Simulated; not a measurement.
Start from this file.

```
B N
1.0
     3.76827   -6.52684    0.00000
    -7.53654    0.00000    0.00000
     0.00000    0.00000   -8.34316
B N
19 18
Direct
  0.01214 0.03119 0.43311
  0.67874 0.03094 0.43351
  0.34556 0.03118 0.43296
  0.01206 0.69762 0.43480
  0.67829 0.69748 0.43206
  0.34569 0.69747 0.43199
  0.01224 0.36432 0.43277
  0.67859 0.36431 0.43266
  0.34561 0.36471 0.43302
  0.11132 0.88896 0.99908
  0.77782 0.88895 0.99373
  0.44485 0.88898 0.99369
  0.11314 0.55828 0.99112
  0.77883 0.55826 0.99104
  0.44951 0.56532 0.95205
  0.10494 0.21839 0.99219
  0.77805 0.22235 0.99006
  0.44719 0.21842 0.99215
  0.36141 0.39007 0.78932
  0.00000 0.00000 0.00000
  0.66755 0.00138 0.99055
  0.33370 0.00002 0.99980
  0.00060 0.66751 0.99692
  0.67035 0.66974 0.98647
  0.33311 0.66976 0.98655
  0.00073 0.33413 0.98876
  0.66711 0.33411 0.98866
  0.33134 0.32900 0.97544
  0.12322 0.91991 0.43434
  0.78988 0.91992 0.43349
  0.45655 0.91991 0.43337
  0.12323 0.58656 0.43392
  0.78984 0.58655 0.43384
  0.45668 0.58687 0.42770
  0.12299 0.25315 0.42965
  0.78989 0.25325 0.43349
  0.45667 0.25313 0.42938
```

Q: Work out the structure from the coordinates.

A: This is B$_{19}$N$_{18}$. Apart from translations it has no symmetry (space group P1). With Z = 1, the cell contains 19 B, 18 N. The contacts within bonding distance build BN and B10N9 layers parallel to (001).

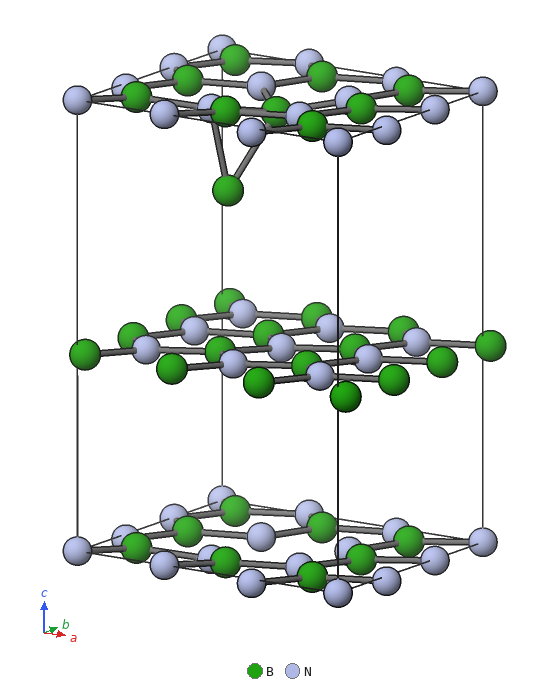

Shown here is a ball-and-stick view of the crystal, taken slightly off an axis. The lines enclose the simulation cell; boundary atoms appear with their images. Colours: boron green, nitrogen light blue.

Its origin is a structure listed in the Materials Project, repeated into a supercell with a point defect put in. The atoms were relaxed in a fixed cell with DFT PBE, scalar-relativistic, plane waves, PAW.

Timing: a run of the PBE relaxation behind this (37 atoms in its input) took 5.2 min of wall time on 4 threads of Intel Xeon 6975P-C (Granite Rapids), with a peak memory of 1.8 GiB. The command was `dft run input.yaml --threads 4 --pin off --max-ram 10240MiB --backend cpu --events-out ev --progress --plain --runs-dir out`. The host was shared, so the time is rough. The program was a development build.
